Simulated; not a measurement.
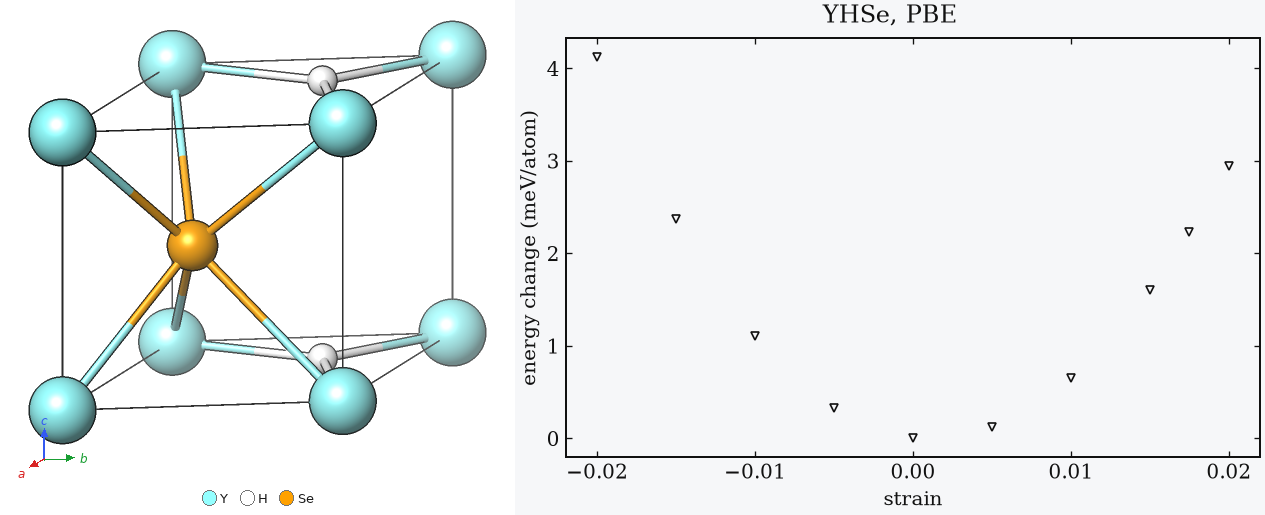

Plotted: energy change against strain for YHSe, space group P-6m2 (No. 187). The cell is drawn beside the plot.

The given structure:
```xyz
3
Lattice="3.8409 0.0000 0.0000 -1.9205 3.3263 0.0000 0.0000 0.0000 3.9155" Properties=species:S:1:pos:R:3 pbc="T T T"
Y     0.0000    0.0000    0.0000
H     0.0000    2.2176    0.0000
Se    1.9205    1.1088    1.9578
```

Method: homogeneous strain of a crystal along one Voigt pattern with engineering shear, fractional coordinates fixed, by plane-wave density functional theory with PAW datasets, free energies less that of the undisturbed cell; scalar-relativistic. Level: PBE, no spin polarisation.

wave cutoff 420 eV; k mesh 9×9×8; occupations Gaussian; smearing width 0.05 eV; k shift (0, 0, 0) (mesh steps); start as given; strain pattern (1, 0, 0, 0, 0, 0) (xx yy zz yz xz xy with engineering shear).

Question: Where does the curve of the energy change have its lowest point?

Answer: The lowest computed point is at strain 0.0000 (0.00 meV/atom), and no other minimum shows.

Question: Which elastic constant follows from the slope of the stress, and how large is it?

Answer: The slope of stress against strain at the start, which at zero pressure is the clamped-ion constant C11, is 170 GPa.

Note: odd k mesh can miss points on the zone edge; reference crystal is not relaxed.

Cost: 10 of the runs behind this (PBE single point; inputs of 3 atoms) needed 2.6 to 6.7 s of wall time each (median 4.8 s), on one thread (processor not recorded). The program was a development build.
